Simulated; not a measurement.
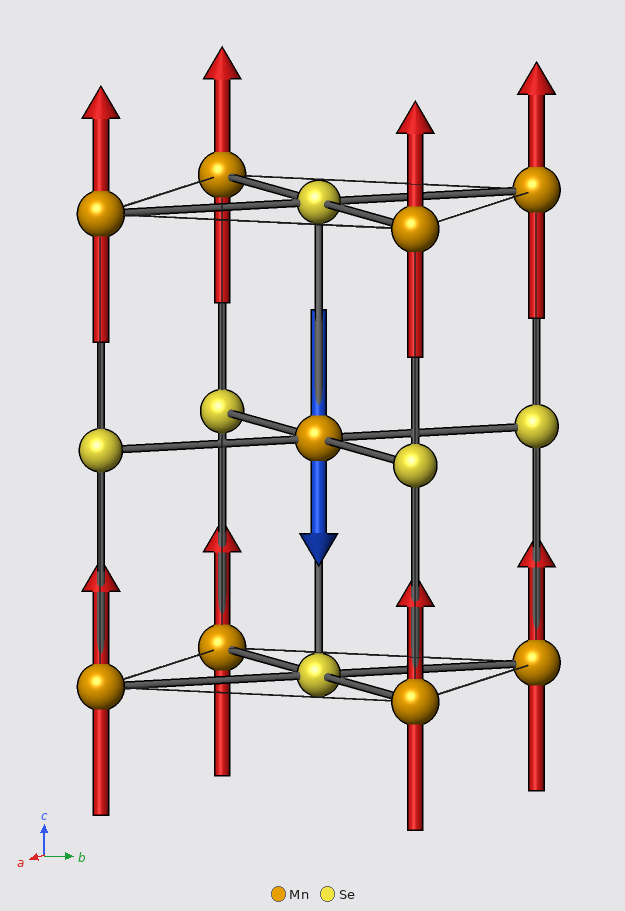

This ball-and-stick model is shown slightly off an axis. One cell (the run's own, in a reduced setting) is framed, with atoms on its boundary repeated. Arrows are the site magnetic moments above 0.25 μB (those induced on non-metal atoms are left out); longer means larger, and red and blue are up and down (without spin-orbit coupling the axis itself is arbitrary).

This is the state reached for MnSe. Computational set-up: unnamed code, DFT PBE, scalar-relativistic, plane waves, PAW, a basis cut at 420 eV, k-points about 0.33 Å⁻¹ apart, Gaussian smearing of 0.05 eV, collinear spins.

Which kind of magnetic order is this?

Answer. Antiferromagnetic (within this cell). Site moments: 1 Mn +4.2 μB and 1 Mn −4.2 μB. The net spin moment of the whole cell is 0.0 μB.

Source of the structure: a structure as deposited in the Crystallography Open Database. Earlier steps of the study, as a rule a relaxation of our own, may have changed the cell and positions, so they can lie some per cent off the listed ones. The program was used for an electronic-structure calculation on it.

Run time: a run of the PBE single point behind this (4 atoms in its input) took 6.5 s of wall time on 4 threads of Arm Neoverse V2, with a peak memory of 0.66 GiB. Command: `dft run input.yaml --threads 4 --pin off --max-ram 7168MiB --backend cpu --events-out ev --progress --plain --runs-dir out`. The host was shared, so the time is rough. The program was a development build.
